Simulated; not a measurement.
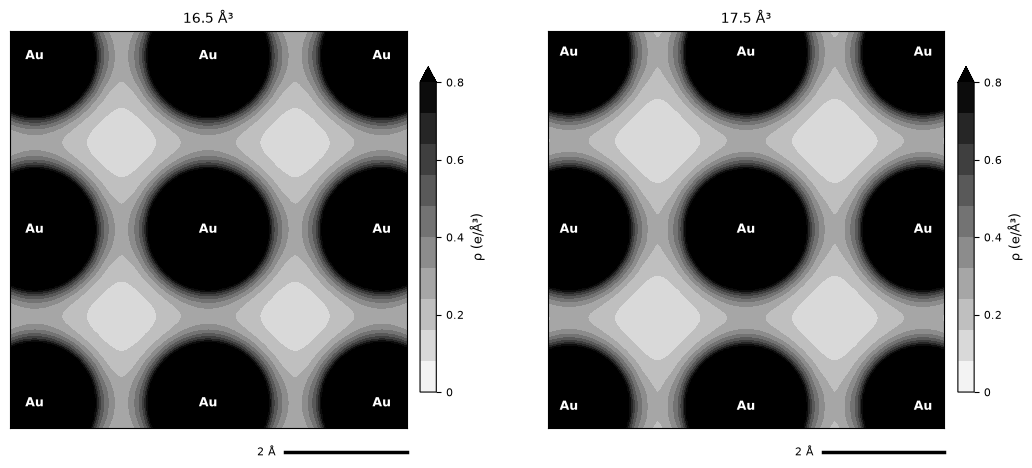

Au. The valence charge density (pseudo) of cells scaled evenly to different volumes (given per atom above each panel), on the (101) plane of each (indices in the axes of the cell below), at one length scale and on one colour scale.

Theory: Kohn-Sham DFT of a periodic cell, LC-wPBE, built-in PAW.

The density is the valence pseudo-density of a PAW calculation; it isn't the true density close to the nuclei.

The largest cell:

```
Au
1.0
     0.00000    2.06178    2.06178
     2.06178    0.00000    2.06178
     2.06178    2.06178    0.00000
Au
1
Direct
  0.00000 0.00000 0.00000
```

| volume (Å³/atom) | Au–Au contact in the plane (Å) | ρ at its midpoint (e/Å³) | pressure (GPa) | 
| --- | --- | --- | --- |
| 16.52 | 2.859 | 0.286 | 8.4 | 
| 17.19 | 2.897 | ? | ? | 
| 17.53 | 2.916 | 0.254 | −2.6 | 

Q: What values belong in the row with question marks?

A: Over the known rows ln ρ falls by 2.08 per Å of Au–Au distance (the line through the two), which gives 0.264 e/Å³ at 2.897 Å; the calculation gives 0.264 e/Å³. For the pressure, a straight line in volume between the neighbouring rows gives 1.1 GPa; the calculation gives 0.6, lower because pressure rises ever faster on compression.

Cost: 3 timed runs behind this (LC-wPBE single point) took 7.9 to 8.3 s of wall time each, on 2 threads of Intel Xeon at 2.6 GHz (Ice Lake). Launch command: `dft run input.yaml --threads 2 --pin off --max-ram 5632MiB --backend cpu --events-out ev --progress --plain --runs-dir out`. The hosts were shared with other jobs. The program was a development build.
